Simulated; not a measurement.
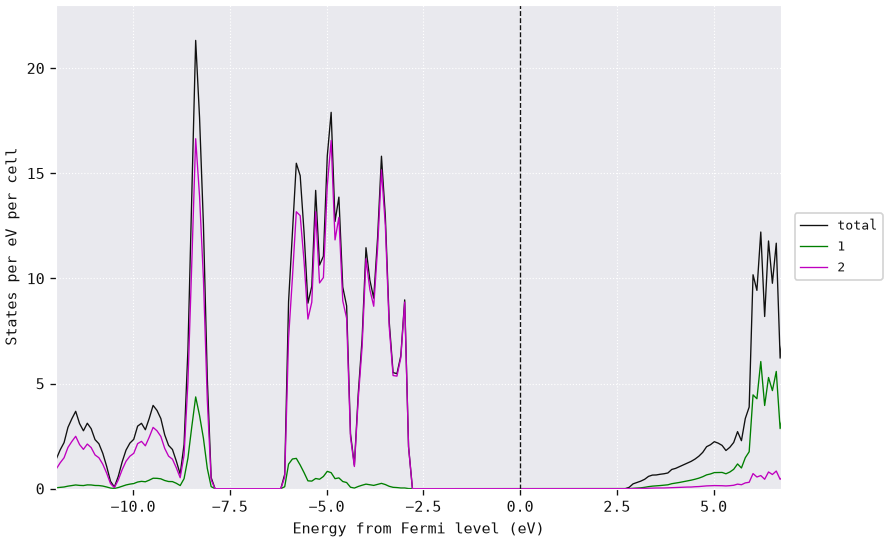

Density of states. Energies are counted from the Fermi level. The partial curves are projected on Löwdin-orthogonalised atomic shells.

Structure: SiO₂, space group P6_322 (No. 182), 12 atoms in the cell; a = 5.069 Å, c = 8.558 Å (hexagonal axes).

PBEsol, built-in PAW, no spin polarisation, no spin-orbit coupling, 6×6×3 k mesh in the self-consistent step, 420 eV cutoff, Fermi-Dirac smearing of 0.05 eV.

Assign each number in the legend. The candidates: O p, Si p.

1 is Si p; 2 is O p.

Metal or insulator, going by the density of states?

There is a gap; over the k points computed it is 5.63 eV.

The density of states comes from the program's own step for it, whose mesh and broadening can differ from those of the self-consistent step. Odd divisions of the mesh miss points on the zone boundary, where band edges often lie, so the gap on the mesh can be too wide. The PAW data sets were made with another functional. LDA, GGA and most meta-GGA functionals understate gaps. The usual form of SiO2 is α-quartz.

Cost: the run behind this (12 atoms in its input) needed 20 s of wall time on 4 threads of Arm Neoverse V1, with a peak memory of 0.76 GiB. The command was `dft run input.yaml --threads 4 --pin off --max-ram 11264MiB --backend cpu --events-out ev --progress --plain --runs-dir out`. The host was shared with other jobs. The program was a development build.
